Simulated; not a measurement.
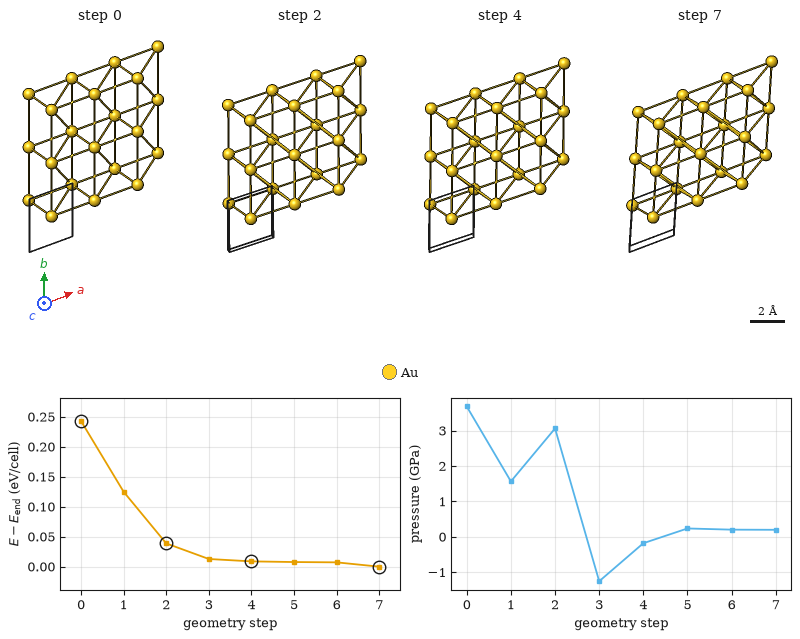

Frames of a relaxation of crystalline Au (set up in P-1), marked on the history of the run. A ball-and-stick model of the cell of the calculation, reduced to other axes, repeated 3 × 3 × 1 with one cell outlined, seen along the c axis. Lengths and directions refer to the drawn axes.

Case: all atoms moved at random, sigma 0.4 Å for each component, cell strained at random, sigma 0.1; relaxed back.

Theory: DFT PBE, scalar-relativistic, plane waves, PAW. (plane-wave cutoff 420 eV; k-point mesh 12 × 12 × 8; occupations gaussian; smearing width 0.15 eV; no spin polarisation; cell and atoms relaxed; force threshold 0.01 eV/Å; at most 80 steps)

What happens along the run?

Answer. The run was cut off at its time limit before it had confirmed the relaxation, so the last structure need not be the relaxed one. The energy falls by 0.243 eV per cell of the calculation in 7 geometry steps. The largest force component goes from 0.91 to 0.023 eV/Å. The pressure goes from 3.68 to 0.20 GPa. The largest moves relative to the cell, 0.11 Å, are those of Au atoms. The drawn cell changes as follows: a 2.798 → 2.924 Å (+4.5 %), b 3.207 → 2.860 Å (−10.8 %), c 4.447 → 4.965 Å (+11.7 %), α 86.3° → 75.8°, β 80.2° → 76.7°, γ 69.5° → 64.3°; the volume changes by −2.5 %. Among the contacts that change: Au–Au 3.439 → 3.079 Å, Au–Au 3.309 → 2.953 Å, Au–Au 3.207 → 2.860 Å, Au–Au 2.638 → 2.938 Å. The space group stays P-1 (No. 2). Cost: 8.1 min on 1 thread of Intel(R) Xeon(R) Processor @ 2.50GHz (Skylake/Cascade Lake), on a shared host, peak memory 0.65 GiB. From step 0 to 2: Au atoms move most (0.11 Å), volume −3.4 %, energy −0.204 eV per cell of the calculation. From step 2 to 4: Au atoms move most (0.04 Å), volume +1.7 %, energy −29.9 meV per cell of the calculation. From step 4 to 7: volume −0.8 %, energy −8.8 meV per cell of the calculation.

```csv
step,"E − E(0), meV/atom","largest force component, eV/Å","pressure, GPa","volume, Å³/atom"
0,0.00,0.9117,3.68,18.410
1,-59.00,0.7445,1.57,18.311
2,-102.05,0.2765,3.06,17.791
3,-115.04,0.0089,-1.25,18.276
4,-117.02,0.0013,-0.18,18.099
5,-117.58,0.0147,0.24,18.026
6,-117.84,0.0111,0.20,18.022
7,-121.44,0.0227,0.20,17.950
```
